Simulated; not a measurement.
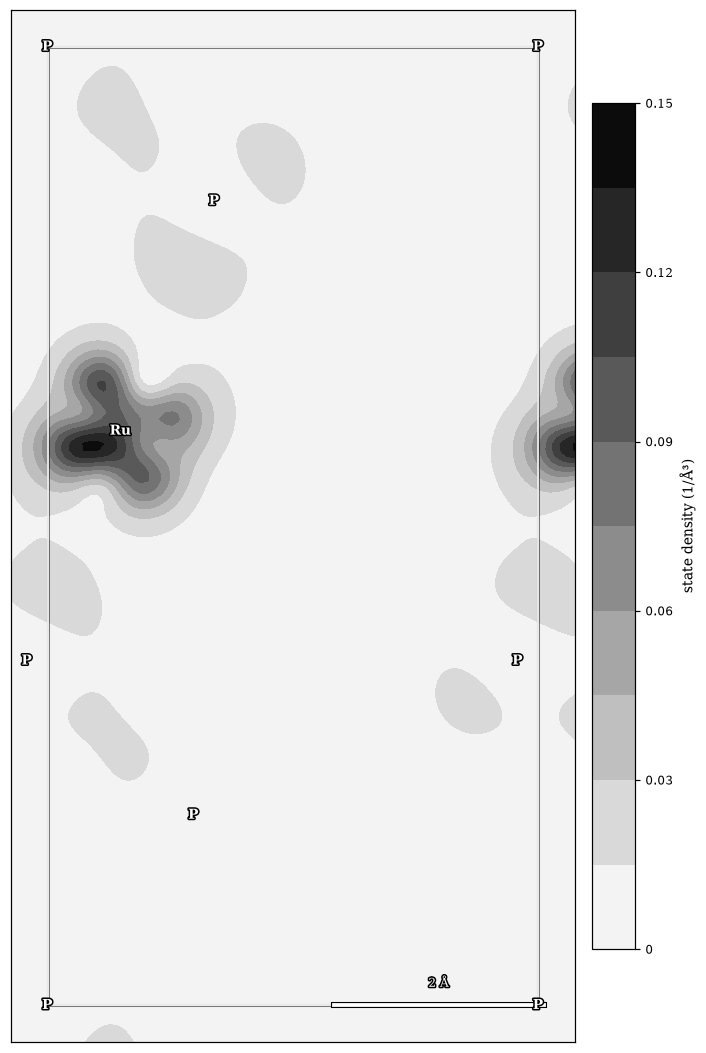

The picture shows: P$_{4}$Ru. Density of the Kohn–Sham states from −0.6 to 0.0 eV about the valence-band maximum (the top of the valence band), scaled to one electron a cell: a map on the (101) plane of the conventional cell.

Space group P2_1/c; not relaxed (largest force 0.3 eV/Å); the calculation finds a residual pressure of about 2 GPa at this fixed cell. The cell comes from a database of computed structures, not from a measurement.

Method: DFT PBE, scalar-relativistic, plane waves, PAW.

Core electrons are frozen (PAW), so the fields are smoothed inside the atomic spheres.

Input

```
crystal:
  lattice:
    - [4.6930495952, 0.0, 0.0]
    - [0.0, 4.68575628, 0.0]
    - [-1.1727818816, 0.0, 7.0244846885]
  atoms:
    - { symbol: P, position: [0.78407974, 0.8091938, 0.25155814] }
    - { symbol: P, position: [0.21592026, 0.3091938, 0.24844186] }
    - { symbol: P, position: [0.21592026, 0.1908062, 0.74844186] }
    - { symbol: P, position: [0.78407974, 0.6908062, 0.75155814] }
    - { symbol: P, position: [0.62004502, 0.35115539, 0.91094325] }
    - { symbol: P, position: [0.37995498, 0.85115539, 0.58905675] }
    - { symbol: P, position: [0.37995498, 0.64884461, 0.08905675] }
    - { symbol: P, position: [0.62004502, 0.14884461, 0.41094325] }
    - { symbol: Ru, position: [0.0, 0.5, 0.5] }
    - { symbol: Ru, position: [0.0, 0.0, 0.0] }
basis:
  ecutwfc: 500
  fft_grid_basis: typed
kpoints:
  mp_grid: { grid: [8, 8, 6] }
hamiltonian:
  xc: pbe
scf:
  occupations: { method: gaussian, width: 0.05 }
  n_extra_bands: 10
output:
  forces: true
  stress: false
  eigenvalues: true
  bader: false
  write_density: false
  volumetric_format: npy
  band_densities:
    - { e_range: [-1.0, -0.39] }
    - { e_range: [0.39, 1.0] }
    - { e_range: [-15.76, -10.62] }
    - { e_range: [-10.62, -5.51] }
    - { e_range: [-15.77, -0.37] }
  dos:
    e_range: [-30, 8]
    de: 0.02
    method: { smearing: { sigma: 0.03, scheme: gaussian } }
    projected: { site_lists: { P: [P], Ru: [Ru] } }
checkpoint:
  read: start.run
  write: ck
  compress: false
  write_wavefunctions: false
  write_every: 100000
```

Command:

```sh
dft run input.yaml --threads 2 --pin off --max-ram 5120MiB --backend cpu --events-out ev --progress --plain --runs-dir out
```

The picture shows the conventional cell (a = 4.69 Å, b = 4.69 Å, c = 7.12 Å, α = 90.00°, β = 99.48°, γ = 90.00°).

Q: What is the character of these states?

A: Projected on a minimal set of atomic orbitals (Löwdin), they are Ru 4d (50 %) and P 3p (45 %).
In space (atomic cells sized by Bader volumes) the density divides as P about 55 % and Ru about 45 %.

Time and hardware: of two timed runs behind this (inputs of 10 atoms), the shorter took 50 s of wall time and the longer 1.8 min, on 2 threads of Arm Neoverse V1. The hosts were shared, and the program was a development build.
